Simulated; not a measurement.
Band-structure calculation, with input and output: ZnO

ZnO (P6₃mc, 4 atoms in the cell), computed with DFT r2SCAN, scalar-relativistic, plane waves, PAW, no spin polarisation.

The structure derives from an entry of the Crystallography Open Database. Figures and captions count atoms from 1; the log counts them from 0 in places.

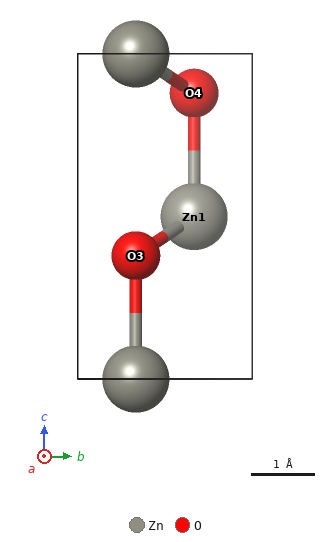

**Figure 1.** The structure as given in the input (ball-and-stick view of the cell of the calculation, along the a axis; atoms are numbered from 1 in the order of the input). Near neighbours in the crystal (not all of them lie inside the picture): Zn has 4 O at 1.97 to 1.98 Å; O has 4 Zn at 1.97 to 1.98 Å.

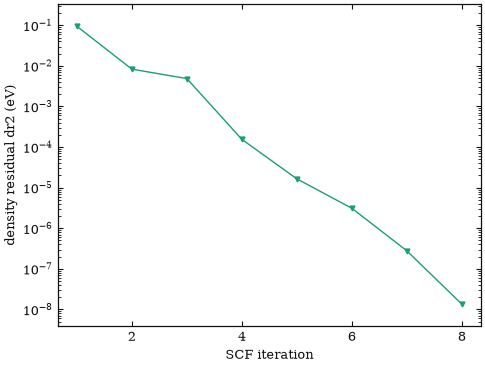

**Figure 2.** Convergence of the self-consistent field: density residual dr2 against the SCF iteration. The residual falls at every step.

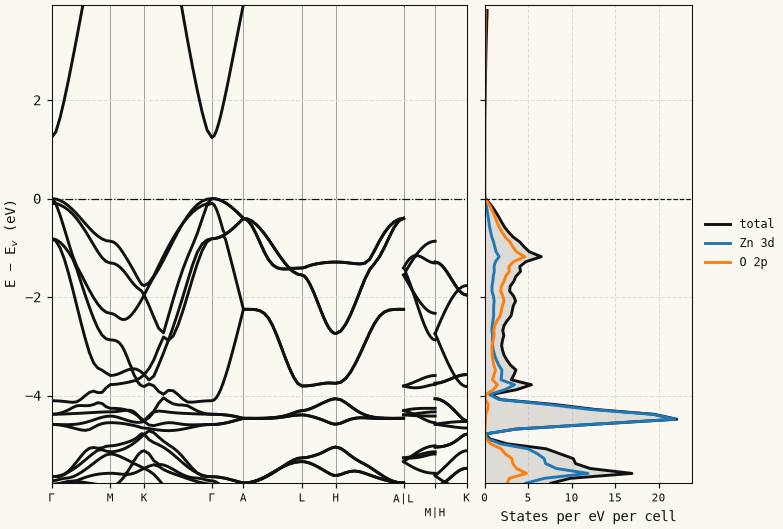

**Figure 3.** Band structure along Γ–M–K–Γ–A–L–H–A|L–M|H–K and density of states (projected on Löwdin-orthogonalised atomic shells), with energies from the valence-band top. There is a gap of 1.24 eV on this path, direct, at Γ.

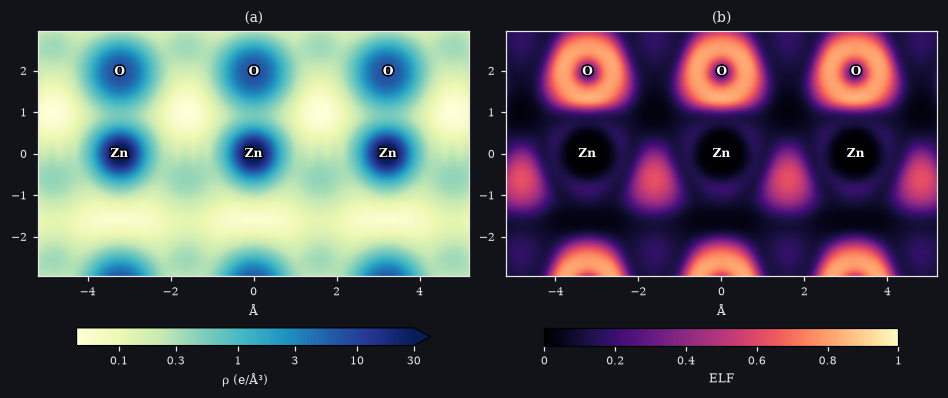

**Figure 4.** (a) valence electron density; (b) ELF on the (100) plane of the conventional cell. Atoms in the plane: Zn and O. Zn–O (1.98 Å): ρ at the midpoint is about 0.6 e/Å³; the ELF is about 0.25 at the midpoint. Away from the nuclei the density in this plane falls to 0.04 e/Å³ at its lowest. In a PAW calculation such maps are meaningful between the atoms, not at the nuclei.

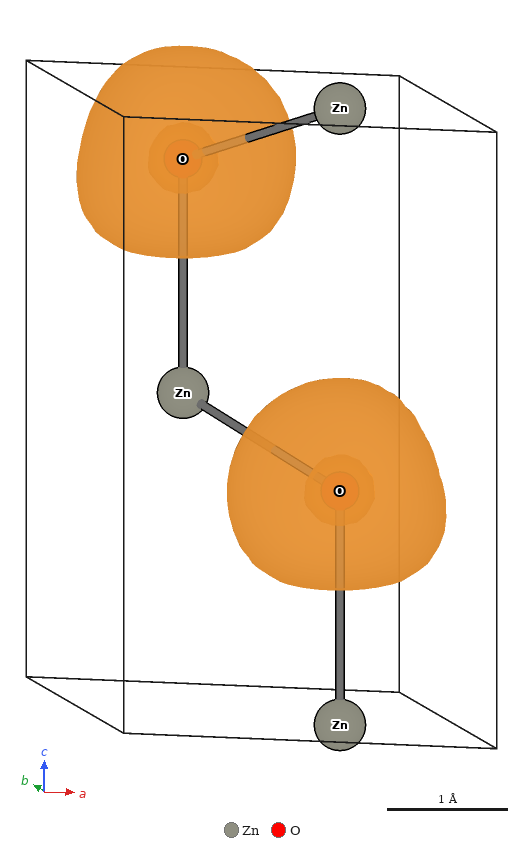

**Figure 5.** Isosurface of the ELF at 0.6 (orange), seen slightly off an axis. Only the valence region is drawn (cores and ρ < 0.01 e/Å³ removed). Sticks mark near contacts. The outline is the cell set on symmetry axes. Values along some short contacts: Zn–O (1.97 Å): the ELF is about 0.25 at the midpoint.

The input and output of the run follow.

**The input**
```yaml
crystal:
  lattice:
    - [3.2352047606, 0.0, 0.0]
    - [-1.6176023803, 2.8017695091, 0.0]
    - [0.0, 0.0, 5.2113589508]
  atoms:
    - { symbol: Zn, position: [0.3333333333, 0.6666666667, 0.4996911392] }
    - { symbol: Zn, position: [0.6666666667, 0.3333333333, -0.0003088608] }
    - { symbol: O, position: [0.6666666667, 0.3333333333, 0.3793188608] }
    - { symbol: O, position: [0.3333333333, 0.6666666667, 0.8793188608] }
basis:
  ecutwfc: 500
kpoints:
  mp_grid: { grid: [9, 9, 6] }
  band_path:
    path:
      - [[0.0, 0.0, 0.0], [0.5, 0.0, 0.0], [0.33333333, 0.33333333, 0.0], [0.0, 0.0, 0.0], [0.0, 0.0, 0.5], [0.5, 0.0, 0.5], [0.33333333, 0.33333333, 0.5], [0.0, 0.0, 0.5]]
      - [[0.5, 0.0, 0.5], [0.5, 0.0, 0.0]]
      - [[0.33333333, 0.33333333, 0.5], [0.33333333, 0.33333333, 0.0]]
    npoints: 14
hamiltonian:
  xc: r2scan
scf:
  occupations: { method: gaussian, width: 0.02 }
  n_extra_bands: 10
output:
  forces: true
  stress: true
  eigenvalues: true
  populations: true
  dos: { projected: true, de: 0.02, nscf_kmesh: { grid: [14, 14, 9] } }
  bader: true
  write_density: true
  write_potential: true
  elf: true
  volumetric_format: npy
```

Launch command:
```bash
dft run input.yaml --threads 2 --pin off --max-ram 5120MiB --backend cpu --events-out ev --progress --plain --runs-dir out
```

**Log**
```
scf.n_extra_bands = 10 over 18 filled bands (N_el = 36.0): the run solves 28 bands
Engine: dft, x86_64-unknown-linux-gnu
Pseudopotentials: kind: paw
Pseudopotential: Zn, paw, valence charge 12, recommended cutoff 500 eV (meta_gga), Zn.paw
Pseudopotential: O, paw, valence charge 6, recommended cutoff 500 eV (meta_gga), O.paw
Functional definition: r2SCAN
  parameter k0 = 0.174
  parameter k1 = 0.065
  parameter a1 = 4.9479
  exchange = r2scan_x(k0 = k0, k1 = k1, a1 = a1)
  correlation = r2scan_c
Crystal: 4 atoms, lattice volume = 47.237 Å³
Basis set: ecut = 500 eV, 1165 PW (Γ), exchange–correlation on 96×96×160 points (64 copies of the dense FFT grid, shifted against one another)
Bands: 28, of which v1, the nominal top of the filled ones, is band 18 counted from 1 (17 counted from 0)
Symmetry: 12 space group operations
Space group: P63mc (ITA 186), of the structure as read, at distance tolerance 3.6e-5 Å
k-points: 48 of 486 (time reversal used)
Non-local potential: Zn, projectors of the file, l = 0: 2, l = 1: 2, l = 2: 3, l = 3: 1
Non-local potential: O, projectors of the file, l = 0: 2, l = 1: 2, l = 2: 1
PAW form: soft (Blöchl's): semilocal exchange-correlation on the pseudo side does not see the compensation charge
PAW frozen core: Zn, regenerated for the run's functional (the file was generated under x = pbe(κ = 0.804, μ = 0.2195149727645171), c = pbe(β = 0.06672455060314922))
PAW frozen core: O, regenerated for the run's functional (the file was generated under x = pbe(κ = 0.804, μ = 0.2195149727645171), c = pbe(β = 0.06672455060314922))
PAW one-centre angular grid: Zn, 590 points (default); XC on 261 of its mesh's 2673 points in the sphere
PAW one-centre angular grid: O, 302 points (default); XC on 160 Gauss nodes
Initial density: superposition of atomic densities (neutral atoms: chi_scale 0, normalization atom), corrected by the library's trained network
Initial wavefunctions: pseudopotential atomic-orbital guess
Functional: x = r2scan, c = r2scan; τ floored in thin density (d = 2e-4 eV/Å³)
SCF iter   1: F=—  HF=-7789.832173 eV  |F-HF|=—  |Δ(HF+E_count)|=         —  Δρ=2.03e-2  dr2=9.47e-2  dr2_τ=1.00e-1  ethr=1.77e-3  ⟨swp⟩=6.0  Hψ=6346  notcnv=0  defer=3
preconditioner: auto → Resta (q_TF=auto, 2.608 Å⁻¹)  ε∞=4.3  [insulator: Δε(μ)=1.381 eV  Ē_g=17.886 eV  σ=0.020 eV  W_gap=1.00  n_scr=22 (ndim 8)  ℏωp=32.4 eV  f_vac=0.033  D(μ)=0.00/eV (n_scr^D=0)  ε∞_Penn≈4.3]
SCF iter   2: F=—  HF=-7789.856388 eV  |F-HF|=—  |Δ(HF+E_count)|=   2.42e-2  Δρ=4.65e-3  dr2=8.31e-3  dr2_τ=6.71e-4  ethr=2.63e-4  ⟨swp⟩=2.5  Hψ=2912  notcnv=0  defer=113
SCF iter   3: F=—  HF=-7789.853800 eV  |F-HF|=—  |Δ(HF+E_count)|=   2.59e-3  Δρ=4.65e-3  dr2=4.87e-3  dr2_τ=2.14e-4  ethr=2.31e-5  ⟨swp⟩=2.0  Hψ=2366  notcnv=0  defer=113
SCF iter   4: F=—  HF=-7789.852827 eV  |F-HF|=—  |Δ(HF+E_count)|=   9.73e-4  Δρ=5.98e-4  dr2=1.55e-4  dr2_τ=3.14e-5  ethr=1.35e-5  ⟨swp⟩=2.7  Hψ=1940  notcnv=0  defer=113
SCF iter   5: F=—  HF=-7789.852843 eV  |F-HF|=—  |Δ(HF+E_count)|=   1.59e-5  Δρ=2.69e-4  dr2=1.65e-5  dr2_τ=1.99e-6  ethr=4.31e-7  ⟨swp⟩=2.1  Hψ=2121  notcnv=0  defer=113
SCF iter   6: F=—  HF=-7789.852866 eV  |F-HF|=—  |Δ(HF+E_count)|=   2.29e-5  Δρ=7.03e-5  dr2=3.11e-6  dr2_τ=1.02e-7  ethr=4.58e-8  ⟨swp⟩=2.0  Hψ=1999  notcnv=0  defer=113
SCF iter   7: F=—  HF=-7789.852865 eV  |F-HF|=—  |Δ(HF+E_count)|=   4.09e-7  Δρ=2.69e-5  dr2=2.78e-7  dr2_τ=3.00e-8  ethr=8.63e-9  ⟨swp⟩=2.1  Hψ=2038  notcnv=0  defer=113
SCF iter   8: F=-7789.852865 eV  HF=-7789.852865 eV  |F-HF|=7.47e-9  |Δ(HF+E_count)|=   3.77e-8  Δρ=6.07e-6  dr2=1.35e-8  dr2_τ=4.83e-10  ethr=2.78e-10  ⟨swp⟩=11.4  Hψ=8413  notcnv=0
SCF 1 converged in 8 iterations: F = -7789.852865 eV  dr2 = 1.35e-8
  greatest PAW one-centre occupation: 0.987 electrons in one spin orbital (limit 2), on the Zn atom at site 0 (counted from 0), in its partial waves of l = 2
NSCF: frozen V_eff on 129 k-points
NSCF: frozen V_eff on 120 k-points
SCF converged after 8 iterations
Free energy (F): -7789.852865 eV
Harris-Foulkes:  -7789.852865 eV  (|F-HF|=7.47e-9)
Internal energy: -7789.852865 eV  (E = F + TS)
E sigma→0 (E₀):  -7789.852865 eV
Fermi energy:    7.588208 eV
--- Per-component energies (eV) ---
  E_band       = 49.661949
  E_kinetic    = 612.815805
  E_local      = -4005.914153  (includes V_loc(G=0)·N_el)
  E_nonlocal   = 1342.600787
  E_hartree    = 1653.177747
  E_xc         = -392.762527
  E_vxc        = -315.764924  (∫ρ·V_xc dr)
  E_paw        = -4029.069849  (= ΣΔE_a)
  E_vpaw       = -909.580682  (= ΣTr[D̂ρ^β])
  E_aug_tail   = 0.001863  (compensation charges beyond the density's cutoff)
  E_vtau       = 19.147034  (kinetic-family band-sum trace: ∫τ·v_τ [+ j·A + Jᵃ·Aᵃ] dr)
  E_ewald      = -2970.273419
  E_core_change = -0.429119  (= ΣΔE_core)
  E_smearing   = -0.000000  (= −TS)
  E_closure    = -0.000000  (closes the sum)
  Σ components = -7789.852865   (vs F -7789.852865, Δ=0.00e0)
--- Forces (eV/Å), atoms counted from 1 ---
  atom   1  Zn     0.00000000    -0.00000000    -0.00000279
  atom   2  Zn    -0.00000000     0.00000000    -0.00000279
  atom   3  O     -0.00000000    -0.00000000     0.00013652
  atom   4  O      0.00000000     0.00000000     0.00013652
  max |Σ_I F_I| component: 2.67e-4 eV/Å
--- Stress (GPa, compression-positive) ---
       -0.000533       0.000000       0.000000
        0.000000      -0.000533       0.000000
        0.000000       0.000000       0.003478
  P = ⅓ Tr σ = 0.0008 GPa (0.008 kbar)
--- Band table (eV; the first three rows and the last of 48) ---
  k-point 0: bands = ["-12.1577", "-11.4584", "1.1138", "1.1138", "1.1695", "1.2385", "1.3207", "1.3207", "2.3810", "2.3810", "2.5890", "2.5890", "2.8638", "6.1539", "6.1539", "6.8734", "6.9693", "6.9693", "8.2069", "12.8574", "15.8010", "20.7381", "20.7381", "21.9073", "22.1083", "22.1083", "24.1802", "26.0082"]
  k-point 1: bands = ["-12.1131", "-11.5077", "1.1186", "1.1210", "1.1217", "1.1217", "1.3001", "1.3001", "2.3999", "2.3999", "2.5808", "2.5808", "3.1814", "6.2098", "6.2098", "6.3727", "6.9161", "6.9161", "8.7993", "12.5844", "16.0442", "20.7390", "20.7390", "20.9330", "21.8857", "21.8857", "24.5518", "26.3212"]
  k-point 2: bands = ["-11.9896", "-11.6402", "0.9634", "1.0129", "1.1474", "1.1474", "1.2495", "1.2495", "2.4482", "2.4482", "2.5535", "2.5535", "3.8884", "5.5632", "6.3616", "6.3616", "6.7697", "6.7697", "9.8313", "11.8756", "16.7257", "19.2801", "20.8034", "20.8034", "21.4289", "21.4289", "25.1625", "26.8033"]
  k-point 47: bands = ["-11.3245", "-11.3245", "1.1380", "1.1380", "1.3439", "1.3439", "1.9232", "1.9232", "2.3872", "2.3872", "2.9042", "2.9042", "3.2178", "3.2178", "4.2277", "4.2277", "5.6795", "5.6795", "15.4971", "15.4971", "15.7011", "15.7011", "16.6076", "16.6076", "23.3378", "23.3378", "24.0257", "24.0257"]
--- Löwdin populations: 4 sites ---
  site symbol       q [e]
     0     Zn     10.5404
     1     Zn     10.5404
     2      O      7.2923
     3      O      7.2923
  spilling = 0.009297 (of n_electrons = 36.000000)
--- Bader charges: 4 sites ---
  site symbol  charge [e]  shift [e]
     0     Zn      1.2843     0.0124
     1     Zn      1.2843     0.0124
     2      O     -1.2843     0.0124
     3      O     -1.2843     0.0124
  estimated error of the sums over rays = 3.2e-4 e
```

**File bader_charges.tsv**
```
# site	symbol	x_ang	y_ang	z_ang	partial_charge_e	electrons	volume_ang3	relative_density_drop	shared_charge_e	partial_wave_shift_e
# quadrature_error_electrons = 3.2e-4
0	Zn	0.0000	1.8678	2.6041	1.28431	28.71569	10.51	-	1.28431	0.01245
1	Zn	1.6176	0.9339	-0.0016	1.28432	28.71568	10.51	-	1.28432	0.01245
2	O	1.6176	0.9339	1.9768	-1.28430	9.28430	13.10	-	-1.28430	0.01245
3	O	0.0000	1.8678	4.5824	-1.28433	9.28433	13.10	-	-1.28433	0.01245
```

**File populations.tsv**
```
# site	symbol	l	j	q
# orbitals = lowdin
# n_electrons = 36.000000
# spilling = 0.009297
0	Zn	0_4S	-	0.562900
0	Zn	2_3D	-	9.977495
1	Zn	0_4S	-	0.562900
1	Zn	2_3D	-	9.977495
2	O	0_2S	-	1.871889
2	O	1_2P	-	5.420370
3	O	0_2S	-	1.871889
3	O	1_2P	-	5.420370
```

**Results in brief**

| quantity | value |
| --- | --- |
| outcome | converged |
| space group (tolerance 0.01 Å) | P6₃mc (186) |
| electrons treated | 36 |
| free energy | −7789.8529 eV |
| Fermi energy | 7.588 eV |
| gap on the k-point mesh | 1.24 eV |
| gap on the band path | 1.24 eV |
| pressure | 0.00 GPa |
| largest force (length of the vector) | under 0.001 eV/Å |
| hardware | 2 threads of Intel Xeon (Sapphire Rapids), 192 GiB of memory available, shared host |
| wall time | 51 s (CPU time 1.7 min) |
| peak memory | 0.52 GiB |
